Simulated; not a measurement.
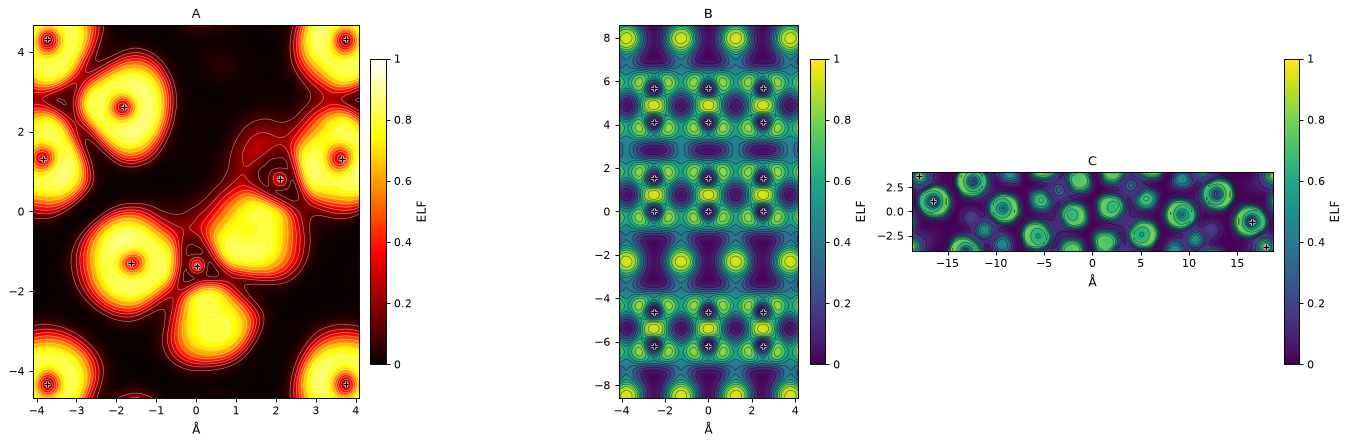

The electron localisation function of 3 systems, each on a plane through atoms (crosses mark nuclei in the plane).

These are results of DFT, PBE, plane-wave PAW, default files, scalar-relativistic, not measurements.

System 1: C, the (100) plane of the conventional cell. Space group P6₃/mmc.

```
C
1.0
     2.52210    0.00000    0.00000
    -1.26105    2.18420    0.00000
     0.00000    0.00000   16.47430
C
16
Direct
  0.00000 0.00000 0.04672
  0.00000 0.00000 0.54672
  0.00000 0.00000 0.45328
  0.00000 0.00000 0.95328
  0.33333 0.66667 0.07786
  0.66667 0.33333 0.57786
  0.33333 0.66667 0.42214
  0.66667 0.33333 0.92214
  0.33333 0.66667 0.17123
  0.66667 0.33333 0.67123
  0.33333 0.66667 0.32877
  0.66667 0.33333 0.82877
  0.33333 0.66667 0.79743
  0.66667 0.33333 0.29743
  0.33333 0.66667 0.70257
  0.66667 0.33333 0.20257
```

System 2: CdI$_{2}$, the (111) plane of the conventional cell. Space group P-3m1; a cell that goes back to a database of computed crystals (as listed there, or changed since), not necessarily the ambient phase.

```cif
data_structure
_symmetry_space_group_name_H-M 'P 1'
_symmetry_Int_Tables_number 1
_cell_length_a 4.2894
_cell_length_b 4.2894
_cell_length_c 36.3728
_cell_angle_alpha 90.000
_cell_angle_beta 90.000
_cell_angle_gamma 120.000
_cell_volume 579.55
loop_
_atom_site_label
_atom_site_type_symbol
_atom_site_fract_x
_atom_site_fract_y
_atom_site_fract_z
_atom_site_occupancy
Cd1 Cd 0.66667 0.33333 0.80015 1
Cd2 Cd 0.00000 0.00000 0.40006 1
Cd3 Cd 0.33333 0.66667 0.19985 1
Cd4 Cd 0.00000 0.00000 0.59994 1
Cd5 Cd 0.00000 0.00000 0.00000 1
I1 I 0.66667 0.33333 0.95268 1
I2 I 0.33333 0.66667 0.04732 1
I3 I 0.66667 0.33333 0.15256 1
I4 I 0.33333 0.66667 0.44731 1
I5 I 0.33333 0.66667 0.84744 1
I6 I 0.66667 0.33333 0.35268 1
I7 I 0.00000 0.00000 0.75280 1
I8 I 0.33333 0.66667 0.64732 1
I9 I 0.66667 0.33333 0.55269 1
I10 I 0.00000 0.00000 0.24720 1
```

System 3: SiO$_{2}$, the (100) plane of the conventional cell. Space group P4₁2₁2; computed pressure about 6 GPa in this cell.

```cif
data_structure
_symmetry_space_group_name_H-M 'P 1'
_symmetry_Int_Tables_number 1
_cell_length_a 7.4888
_cell_length_b 7.4888
_cell_length_c 8.6486
_cell_angle_alpha 90.000
_cell_angle_beta 90.000
_cell_angle_gamma 90.000
_cell_volume 485.03
loop_
_atom_site_label
_atom_site_type_symbol
_atom_site_fract_x
_atom_site_fract_y
_atom_site_fract_z
_atom_site_occupancy
Si1 Si 0.42870 0.42870 0.00000 1
Si2 Si 0.07130 0.92870 0.25000 1
Si3 Si 0.57130 0.57130 0.50000 1
Si4 Si 0.92870 0.07130 0.75000 1
Si5 Si 0.37420 0.15063 0.23309 1
Si6 Si 0.34937 0.87420 0.48309 1
Si7 Si 0.62580 0.84937 0.73309 1
Si8 Si 0.65063 0.12580 0.98309 1
Si9 Si 0.87420 0.34937 0.51691 1
Si10 Si 0.84937 0.62580 0.26691 1
Si11 Si 0.12580 0.65063 0.01691 1
Si12 Si 0.15063 0.37420 0.76691 1
O1 O 0.36983 0.35691 0.17398 1
O2 O 0.14309 0.86983 0.42398 1
O3 O 0.63017 0.64309 0.67398 1
O4 O 0.85691 0.13017 0.92398 1
O5 O 0.86983 0.14309 0.57602 1
O6 O 0.64309 0.63017 0.32602 1
O7 O 0.13017 0.85691 0.07602 1
O8 O 0.35691 0.36983 0.82602 1
O9 O 0.15190 0.12815 0.22562 1
O10 O 0.37185 0.65190 0.47562 1
O11 O 0.84810 0.87185 0.72562 1
O12 O 0.62815 0.34810 0.97562 1
O13 O 0.65190 0.37185 0.52438 1
O14 O 0.87185 0.84810 0.27438 1
O15 O 0.34810 0.62815 0.02438 1
O16 O 0.12815 0.15190 0.77438 1
O17 O 0.42560 0.05300 0.39446 1
O18 O 0.44700 0.92560 0.64446 1
O19 O 0.57440 0.94700 0.89446 1
O20 O 0.55300 0.07440 0.14446 1
O21 O 0.92560 0.44700 0.35554 1
O22 O 0.94700 0.57440 0.10554 1
O23 O 0.07440 0.55300 0.85554 1
O24 O 0.05300 0.42560 0.60554 1
```

Q: Match each panel to its system.

A: Panel A is system 3, SiO$_{2}$: the plane holds Si and O. Si–O (1.63 Å): the ELF peaks at about 0.85 between the atoms (a polar covalent bond). Panel B is system 1, C: the plane holds C. C–C (1.54 Å): the ELF peaks at about 0.95 between the atoms: localised, covalent bonding. Panel C is system 2, CdI$_{2}$: the plane holds Cd and I. Cd–I (3.01 Å): the ELF is about 0.45 at the midpoint and 0.15 at its lowest between the atoms.

Cost: 3 timed runs behind this (inputs of 15 to 36 atoms) took 26 to 66 s of wall time each, on 1 to 4 threads of Intel Xeon 6975P-C (Granite Rapids) or Intel Xeon Platinum 8375C (Ice Lake). Launch command of the longest: `dft run input.yaml --threads 1 --pin off --max-ram 3072MiB --backend cpu --events-out ev --progress --plain --runs-dir out`. The hosts were shared with other jobs. The program was a development build.
